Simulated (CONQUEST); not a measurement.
**A series of single points on MgSe**

System: MgSe (8 atoms in the cell).
Method: Kohn-Sham DFT of a periodic cell, PBE, PseudoDojo NC PBE, no spin polarisation (CONQUEST 1.3).

The 7 runs differ only in the geometry, by an even scaling of the cell at fixed fractional positions. The structure derives from a Materials Project entry.

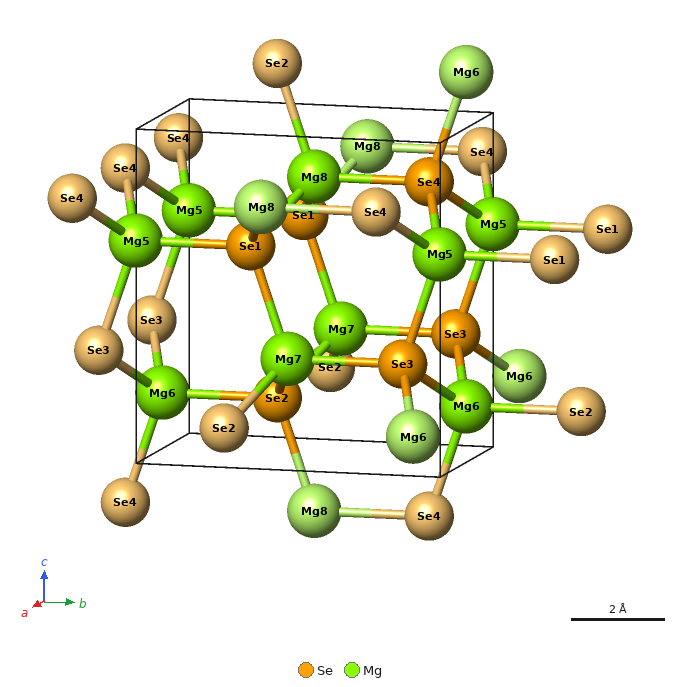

Figure 1. The structure of run 4 (ball-and-stick view of the cell of the calculation, seen slightly off an axis; neighbours outside the cell are drawn fainter; atoms are numbered from 1 in the order of the input).

### Input of run 4
```
IO.Title MgSe
IO.Coordinates coords.dat
IO.FractionalAtomicCoords T
IO.Iprint 2
IO.Iprint_init 1
General.NumberOfSpecies 2
General.PseudopotentialType hamann
AtomMove.TypeOfRun static
AtomMove.FullStress T
Grid.PointsAlongX 40
Grid.PointsAlongY 64
Grid.PointsAlongZ 72
DM.SolutionMethod diagon
Diag.MPMesh T
Diag.GammaCentred T
Diag.MPMeshX 6
Diag.MPMeshY 4
Diag.MPMeshZ 4
Diag.kT 0.00183747
minE.SCTolerance 1e-6
SC.MaxIters 100
IO.AtomChargeOutput T
%block ChemicalSpeciesLabel
1 78.960 Se
2 24.310 Mg
%endblock
```

Command:
```bash
Conquest
```

Lattice vectors (Å) and fractional positions of run 4:
```
   4.221467    0.000000    0.000000
   0.000000    6.816718    0.000000
   0.000000    0.000000    7.311796
Se  0.000000  0.376688  0.666667
Se  0.500000  0.376688  0.166667
Se  0.000000  0.876688  0.333333
Se  0.500000  0.876688  0.833333
Mg  0.000000  0.998312  0.666667
Mg  0.500000  0.998312  0.166667
Mg  0.000000  0.498312  0.333333
Mg  0.500000  0.498312  0.833333
```

Run 5 has the same physical settings and fractional positions; its lattice vectors (Å) are:
```
   4.249425    0.000000    0.000000
   0.000000    6.861863    0.000000
   0.000000    0.000000    7.360220
```

### Results, with one run withheld

```csv
run,volume per atom (Å³),"free energy per atom, from the lowest run given (meV)",pressure (GPa),gap on the mesh (eV)
1,24.723,54.47,6.35,2.89
2,25.249,35.90,5.00,2.79
3,25.775,21.62,3.74,2.69
4,26.301,11.34,2.59,2.59
5,26.827,?,?,?
6,27.353,0.86,0.70,2.41
7,27.879,0.00,−0.13,2.32
```

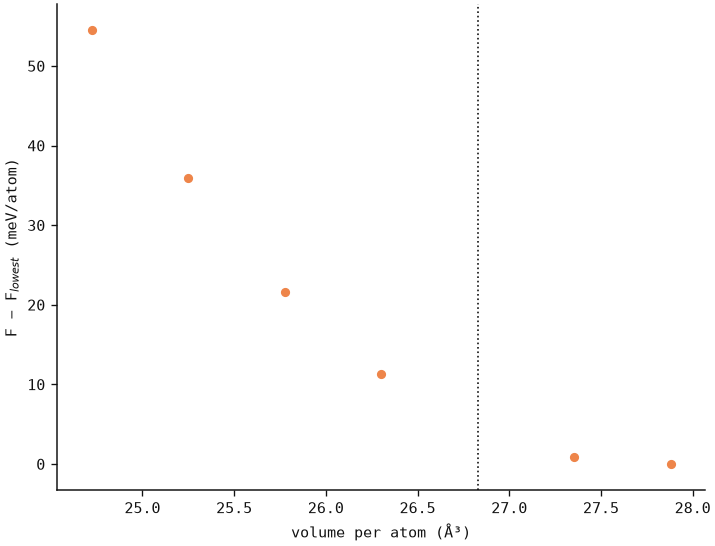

Figure 2. Free energy per atom of the runs given; the dotted line marks run 5.

Fit the runs given and predict run 5.

A cubic polynomial in V^(−2/3) (the Birch–Murnaghan form), fitted to the 6 runs given, misses them by at most 0.03 meV per atom. With x = V^(−2/3) − 0.11344 Å⁻², it reads F = 13.508 + 6160 x + 7.1062e+05 x² + 2.3346e+06 x³ (meV per atom). At run 5 it gives 4.52 meV per atom, and the run itself gives 4.55. The slope of the fit gives a pressure −dF/dV of 1.58 GPa there, and the run prints 1.61 GPa. The fit has its minimum at 27.785 Å³ per atom, where V d²F/dV² gives 41.4 GPa. Cell shape and fractional positions are held, so this is the stiffness under even scaling; the relaxed bulk modulus wasn't computed. The gap on the mesh goes, without turning, from 2.89 eV in run 1 to 2.32 eV in run 7; run 5 has 2.50 eV. These are gaps of this functional on this mesh, which can miss the band edges; they aren't the measured gap.

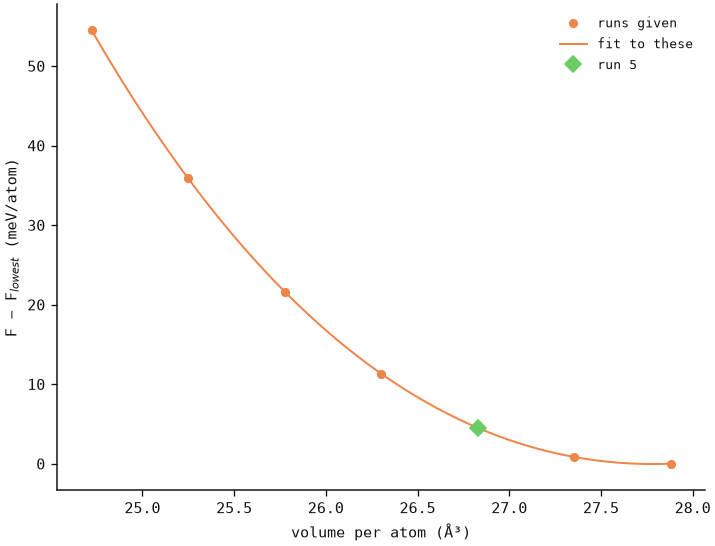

Figure 3. The fit and the withheld run.

### Some lines of the output (run 5)
```
[...]
      Using Fermi-Dirac smearing
          DFT Total Energy                 :      -722.731871935323397 Ha
          DFT Total Energy                 :      -722.768089921690148 Ha
          DFT Total Energy                 :      -722.768467324417657 Ha
          DFT Total Energy                 :      -722.768524192772702 Ha
          DFT Total Energy                 :      -722.768525020906964 Ha
          DFT Total Energy                 :      -722.768525036870869 Ha
      |* DFT total energy        =      -722.768525036870869 Ha
    force: Average pressure:      1.60651952 GPa
```

Notes: With a small basis of atomic orbitals these values can differ much from converged plane-wave results.

Cost: 7 timed runs behind this (PBE equation of state) took 55 to 64 s of wall time each (median 56 s), on one thread of Intel Xeon Platinum 8488C (Sapphire Rapids). The hosts were shared with other jobs, which can slow a run.
